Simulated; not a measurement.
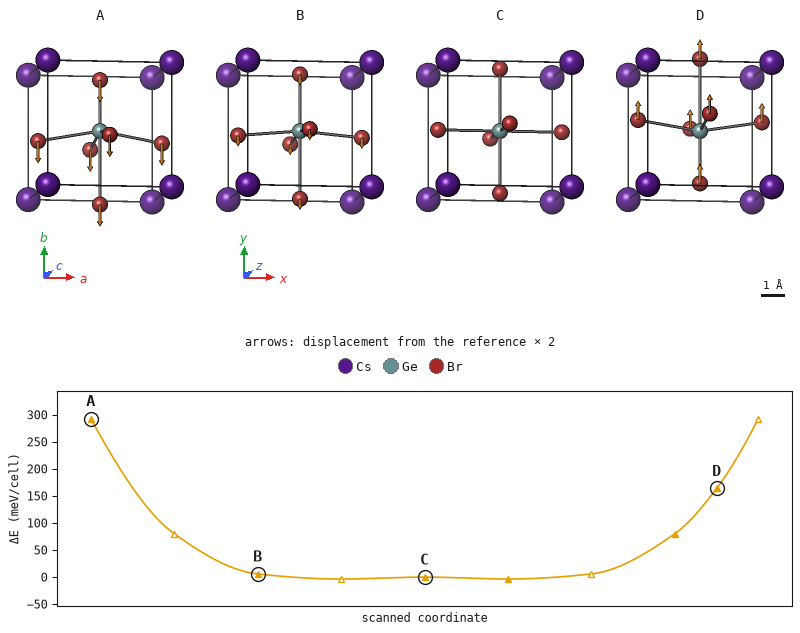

A scan of a crystal of CsGeBr3 (Pm-3m) along one coordinate. Hollow markers are points alike by symmetry, not computed again. Style: ball-and-stick. Shown: the cell of the calculation, along the c axis, with a slight tilt. Orange arrows: displacements from the reference.

All numbers below come from an electronic-structure code, DFT PBEsol, scalar-relativistic, plane waves, PAW. (plane-wave cutoff 420 eV; k-point mesh 6 × 6 × 6; occupations gaussian; smearing width 0.05 eV; no spin polarisation). Energies (free energies at the smearing named) are counted from the cell as listed in its source, which wasn't relaxed.

**What is being scanned?**

The whole Br sublattice is shifted rigidly, along Cartesian [0 1 0], all else fixed. In the frames the displacement is −0.50 Å (A), −0.25 Å (B), 0.00 Å (C), 0.4375 Å (D). The lowest computed point lies at the displacement −0.125 Å (by symmetry) and 0.125 Å (−3.7 meV/cell). At the ends of the scan the energy is 293.0 meV/cell (−0.50 Å) and 293.0 meV/cell (0.50 Å). The curve is a double well: the distortion gains at least 3.7 meV/cell. At the highest point the shortest interatomic distance is 2.27 Å, against 2.77 Å in the reference. The distortion takes the space group from Pm-3m to P4mm.

Run times: 6 of the runs behind this (PBEsol single point; inputs of 5 atoms) took 7 to 21 s of wall time each (median 20 s), on one thread (processor not recorded). The program was a development build.
